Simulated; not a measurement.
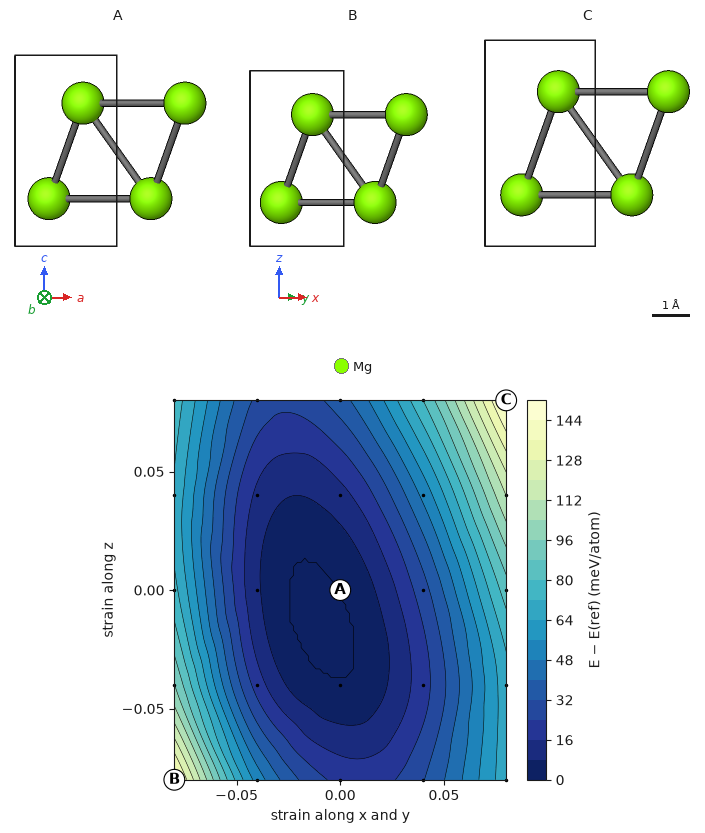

Energy scan for solid Mg (P6_3/mmc), in which the cell is strained equally along x and y and separately along z, with the atoms kept at their fractional coordinates. x, y and z are the Cartesian axes of the input. The map is interpolated between the computed points (dots). The lettered frames are marked on it. A ball-and-stick model of the cell of the calculation, repeated 2 × 2 × 1 with one cell outlined, seen along the b axis.

The calculation used DFT PBEsol, scalar-relativistic, plane waves, PAW. Set-up: plane-wave cutoff 420 eV; k-point mesh 18 × 18 × 10; occupations gaussian; smearing width 0.15 eV; no spin polarisation. Energies (free energies at the smearing named) are counted from the cell as listed in its source, which wasn't relaxed.

Where is the lowest point of the map, and what else does it tell?

Answer. In pairs of (strain along x and y; strain along z): the lowest computed point lies at (0.000, 0.000) (0.0 meV/atom), the highest at (0.080, 0.080) (148.3 meV/atom). The valley is tilted: raising the in-plane strain is made harder by raising the strain along z. Over the ranges scanned the energy rises more along the first axis, the in-plane strain. The pressure runs from −5.7 GPa at (0.080, 0.080) to 12.5 GPa at (−0.080, −0.080). The frames lie at A (0.000, 0.000): 0.0 meV/atom, B (−0.080, −0.080): 142.0 meV/atom, C (0.080, 0.080): 148.3 meV/atom.

The computed points:

Rows: strain along x and y; columns: strain along z; values in meV/atom.

|  | −0.080 | −0.040 | 0.000 | 0.040 | 0.080 |
| --- | --- | --- | --- | --- | --- |
| −0.080 | 142.0 | 96.3 | 74.7 | 70.2 | 76.7 |
| −0.040 | 52.9 | 20.5 | 9.4 | 14.3 | 30.3 |
| 0.000 | 21.9 | 0.6 | 0.0 | 13.2 | 36.6 |
| 0.040 | 31.6 | 20.8 | 28.8 | 50.2 | 80.1 |
| 0.080 | 68.9 | 68.9 | 84.2 | 112.2 | 148.3 |

Run times: 24 of the runs behind this (PBEsol single point; inputs of 2 atoms) took 4.1 to 6.8 s of wall time each (median 4.6 s), on one thread of Arm Neoverse V1 or Arm Neoverse V2. Launch command: `dft run input.yaml --threads 1 --pin off --max-ram 2560MiB --backend cpu --events-out ev --progress --plain --runs-dir out`. The hosts were shared with other jobs. The program was a development build.
